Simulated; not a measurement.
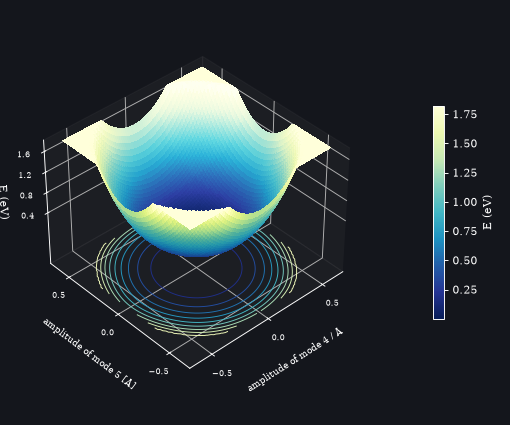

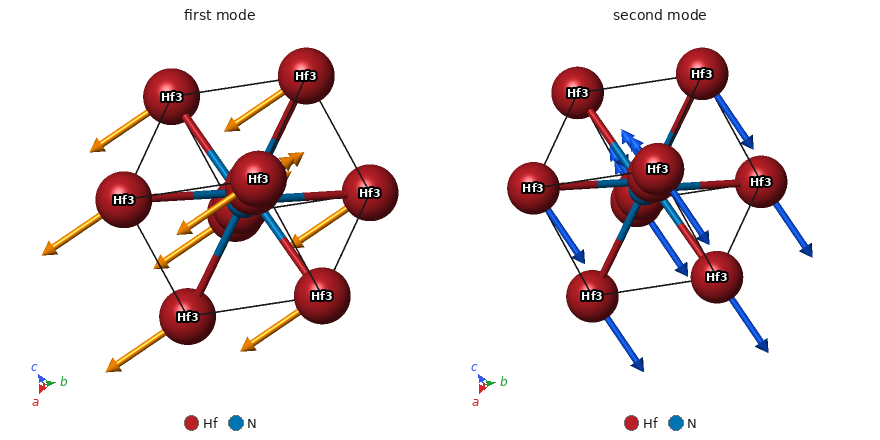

Energy landscape of Hf₃N₄ (R-3m, No. 166; 7 atoms in the cell). The energy is mapped over two normal modes frozen in (zone-centre modes of the 7-atom cell of this scan). Coordinates scanned: (1) amplitude of mode 4 (55 cm⁻¹), largest displacement; (2) amplitude of mode 5 (55 cm⁻¹), largest displacement. Nothing is relaxed (the cell and all other modes fixed). The scan uses a 5 × 5 grid; 9 points were computed and 16 follow by symmetry. Points are written as (first, second). Energies are in eV per cell, from the lowest grid point. Level of theory: DFT PBE, scalar-relativistic, plane waves, PAW. Settings: cutoff 520 eV, k-mesh 9×9×9, gaussian smearing 0.05 eV, no spin polarisation.

Drawn: a relief with its contours projected below, the highest walls cut off. Between grid points the surface is interpolated. The second picture is the structure at the lowest point

Q: Summarise what can be read from the map.

A: The lowest grid point is at (0.000 Å, 0.000 Å). It is the only kind of minimum in the scanned range. The highest grid point, (−0.604 Å, −0.604 Å), lies 3.93 eV above the lowest. The gap on the k-mesh is 1.1 eV at the lowest point and runs from 1.1 to 1.9 eV over the map.

Grid values (eV):

| second ↓, first → | −0.604 | −0.302 | 0.000 | 0.302 | 0.604 |
| --- | --- | --- | --- | --- | --- |
| 0.604 | 3.93 | 1.88 | 1.40 | 1.88 | 3.93 |
| 0.302 | 1.96 | 0.50 | 0.20 | 0.50 | 1.96 |
| 0.000 | 1.35 | 0.20 | 0.00 | 0.20 | 1.35 |
| −0.302 | 1.96 | 0.50 | 0.20 | 0.50 | 1.96 |
| −0.604 | 3.93 | 1.88 | 1.40 | 1.88 | 3.93 |

The input of one point:

```yaml
crystal:
  lattice:
    - [1.7070709706, 0.9855778844, 8.44988224]
    - [-1.7070709706, 0.9855778844, 8.44988224]
    - [0.0, -1.9711557689, 8.44988224]
  atoms:
    - { symbol: Hf, position: [0.222021879, 0.222021879, 0.222021879] }
    - { symbol: Hf, position: [0.777978121, 0.777978121, 0.777978121] }
    - { symbol: Hf, position: [0.0, 0.0, 0.0] }
    - { symbol: "N", position: [0.6219192408, 0.6219192408, 0.6219192408] }
    - { symbol: "N", position: [0.867727286, 0.867727286, 0.867727286] }
    - { symbol: "N", position: [0.132272714, 0.132272714, 0.132272714] }
    - { symbol: "N", position: [0.3780807592, 0.3780807592, 0.3780807592] }
basis:
  ecutwfc: 520.0
kpoints:
  mp_grid: { grid: [9, 9, 9] }
hamiltonian:
  xc: pbe
  pseudopotentials: { kind: paw, paw: { folder: soft_1 } }
scf:
  occupations: { method: gaussian, width: 0.05 }
output:
  forces: true
  stress: true
  eigenvalues: true
  write_density: true
  write_potential: true
  elf: true
  volumetric_format: npy
```

The whole map (9 points run) took 32 min on 2 threads of Arm Neoverse N1, on a shared host.
